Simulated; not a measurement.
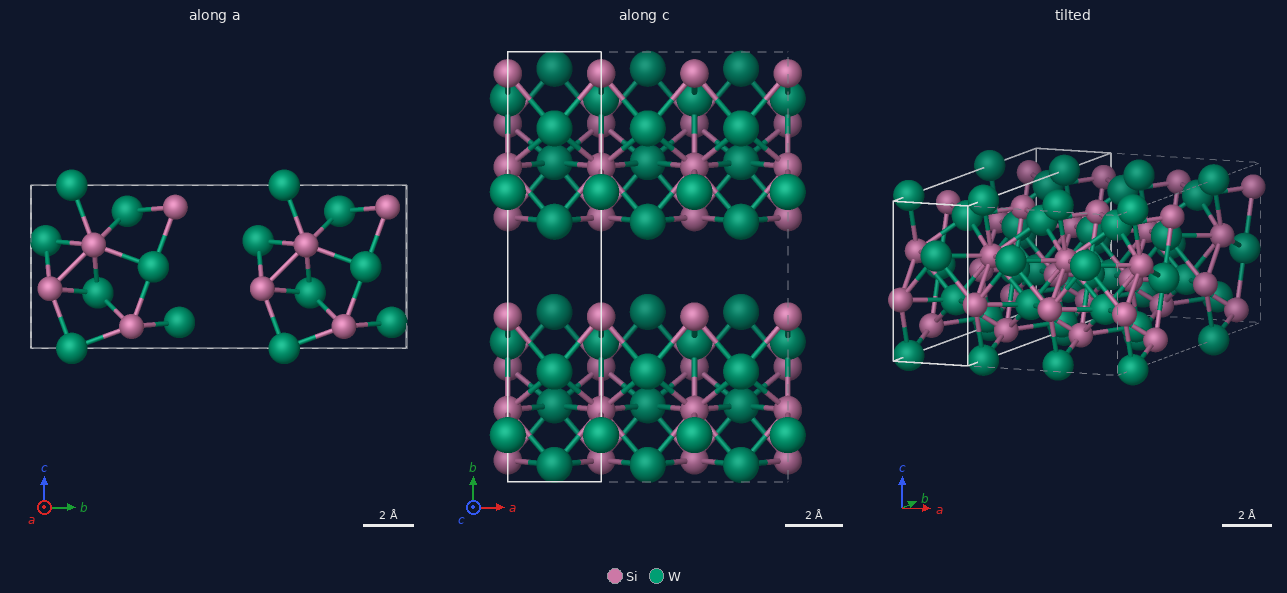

Structure drawing (ball-and-stick), viewed along the a axis, along the c axis and slightly off an axis. The drawing covers 3×1×1 cells, and the solid lines enclose one conventional unit cell. Cell: a = 3.312 Å, b = 15.260 Å, c = 6.630 Å, α = 90.00°, β = 90.00°, γ = 90.00°.

Caption:

- The solid is Si2W3.
- The symmetry is that of Pmc2_1 (No. 26), on a primitive orthorhombic lattice.
- In the cell are 8 Si, 12 W, which makes 4 formula units.
- Taking every contact within bonding distance, one finds Si 6 to 9 (mean 8.2) and W 3 to 6 (mean 4.8). Some metal-metal contacts may not be counted.

It goes back to a structure listed in the Materials Project. The crystal was then opened or pressed together across a cut. The program was used for an electronic-structure calculation on it.

At this level of theory the run's own cell isn't at rest (stretched, at -6 GPa and forces up to 1.6 eV/Å), so its distances can differ from those at equilibrium, the more so the softer the solid.

The PBE single point behind this (20 atoms in its input) took 1.9 min (wall time) on 2 threads of Intel Xeon at 2.7 GHz, with a peak memory of 1.7 GiB. The host was shared, and the program was a development build.
